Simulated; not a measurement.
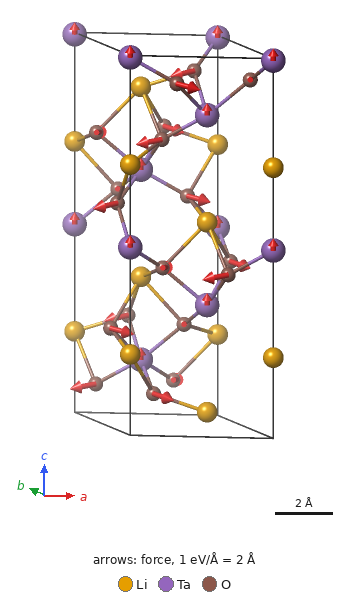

Starting geometry of crystalline LiTaO3 (a generated structure, set up in R3c) with the computed forces as red arrows. A ball-and-stick model of the conventional cell (3 times the calculation's cell), seen slightly off an axis. Lengths and directions refer to the drawn axes.

Computed with an electronic-structure code, DFT, PBE, plane-wave PAW, default files, scalar-relativistic, frozen cores.

Input file:
```yaml
crystal:
  lattice:
    - [2.5418212041, 1.4675211564, 4.5314509482]
    - [-2.5418212041, 1.4675211564, 4.5314509482]
    - [0.0, -2.9350423128, 4.5314509482]
  atoms:
    - { symbol: Li, position: [0.2871410361, 0.2871410361, 0.2871410361] }
    - { symbol: Li, position: [0.7871410361, 0.7871410361, 0.7871410361] }
    - { symbol: Ta, position: [0.0051366518, 0.0051366518, 0.0051366518] }
    - { symbol: Ta, position: [0.5051366518, 0.5051366518, 0.5051366518] }
    - { symbol: O, position: [0.119696642, 0.3728132428, 0.7308124273] }
    - { symbol: O, position: [0.7308124273, 0.119696642, 0.3728132428] }
    - { symbol: O, position: [0.3728132428, 0.7308124273, 0.119696642] }
    - { symbol: O, position: [0.2308124273, 0.8728132428, 0.619696642] }
    - { symbol: O, position: [0.8728132428, 0.619696642, 0.2308124273] }
    - { symbol: O, position: [0.619696642, 0.2308124273, 0.8728132428] }
kpoints:
  mp_grid: { grid: [7, 7, 7] }
scf:
  occupations: { method: fermi_dirac, width: 0.02 }
hamiltonian:
  xc: pbe
  pseudopotentials: { kind: paw, frozen_core: stored }
output:
  forces: true
  stress: true
  populations: true
  efg: { quadrupole_moments_barn: { Li: -0.0401, Ta: 3.17, O: -0.02558 } }
relax:
  f_tol: 0.02
  max_steps: 60
```

Launched with:
```bash
dft run input.yaml --threads 4 --pin off --max-ram 8192MiB --backend cpu --events-out ev --progress --plain --runs-dir out
```

> Is this structure relaxed? If not, where do the atoms go?

It isn't relaxed: the largest force vector, on O atoms, is 0.49 eV/Å. The final displacements follow the starting forces only in part (cosine between the two patterns 0.81). The largest moves, 0.042 Å, are those of O5, O6, O7, O8, O9 and O10. O8 goes roughly along [3 −1 0]. Largest moves by element: O 0.042 Å, Li 0.025 Å, Ta 0.001 Å. The cell doesn't change. Some distances before and after: Li1–O10 1.999 → 1.973 Å, Li1–Ta4 2.964 → 2.938 Å, Li1–O5 2.264 → 2.246 Å, Ta3–O5 1.895 → 1.913 Å. Among the angles between lasting bonds that change: Ta3–O7–Ta4 140.3° → 138.1°, Li1–O7–Li2 120.7° → 122.9°, O5–Li1–O10 151.2° → 153.4°. The space group stays R3c (No. 161). Over 2 accepted moves (3 points after the start) the energy falls by 5.5 meV per atom. Largest force component: 0.48 eV/Å at the start, 0.013 eV/Å at the end. 1 step only repeated the SCF at the same geometry.

The run behind this (10 atoms in its input) needed 10 s of wall time on 4 threads of Intel Xeon Platinum 8488C (Sapphire Rapids), with a peak memory of 0.59 GiB. The host was shared with other jobs. The program was a development build.
